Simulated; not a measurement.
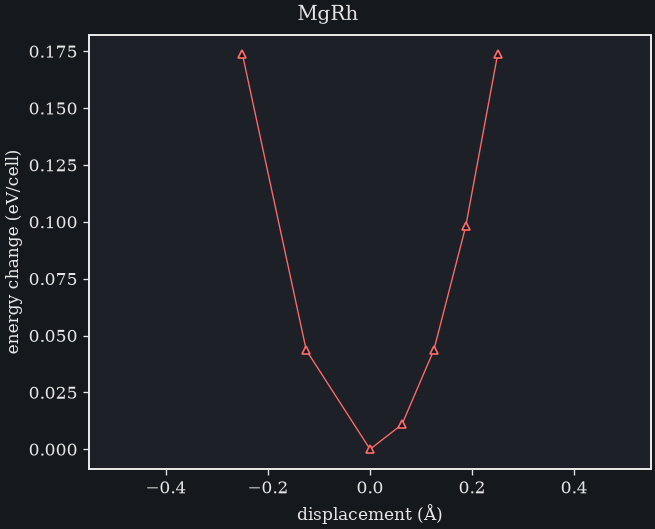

The plot gives the computed energy change against displacement for MgRh, space group Pm-3m (No. 221).

The given structure:
```
CELL_PARAMETERS angstrom
3.09920 0.00000 0.00000
0.00000 3.09920 0.00000
0.00000 0.00000 3.09920
ATOMIC_POSITIONS crystal
Mg 0.00000 0.00000 0.00000
Rh 0.50000 0.50000 0.50000
```

Calculation: all atoms of one element of a crystal moved along a line, all else fixed, by plane-wave density functional theory with PAW datasets, free energies less that of the undisturbed cell; scalar-relativistic. Level: PBEsol, no spin polarisation.

```json
{"setting": "wave cutoff", "value": "420 eV"}
{"setting": "k mesh", "value": "16×16×16"}
{"setting": "occupations", "value": "Gaussian"}
{"setting": "smearing width", "value": "0.15 eV"}
{"setting": "k shift", "value": "(0, 0, 0) (mesh steps)"}
{"setting": "start", "value": "as given"}
{"setting": "moved element", "value": "Mg"}
{"setting": "direction", "value": "(0, 0, 1) (Cartesian unit vector)"}
```

The points at displacement −0.375, −0.125, 0.25 and 0.5 follow from computed ones by symmetry.

The points at displacement −0.5000 Å, −0.3750 Å, 0.3125 Å, 0.3750 Å, 0.4375 Å and 0.5000 Å are left out of the plot. What values does the calculation give there?

```json
{"displacement (Å)": "-0.5000", "energy change (eV/cell)": "0.6769"}
{"displacement (Å)": "-0.3750", "energy change (eV/cell)": "0.3867"}
{"displacement (Å)": "0.3125", "energy change (eV/cell)": "0.2701"}
{"displacement (Å)": "0.3750", "energy change (eV/cell)": "0.3867"}
{"displacement (Å)": "0.4375", "energy change (eV/cell)": "0.5227"}
{"displacement (Å)": "0.5000", "energy change (eV/cell)": "0.6769"}
```

Note: reference crystal is not relaxed.

Timing: 9 of the runs behind this (PBEsol single point; inputs of 2 atoms) took 5.6 to 17 s of wall time each (median 17 s), on one thread of Arm Neoverse V1. Launch command: `dft run input.yaml --threads 1 --pin off --max-ram 2560MiB --backend cpu --events-out ev --progress --plain --runs-dir out`. The hosts were shared, and the program was a development build.
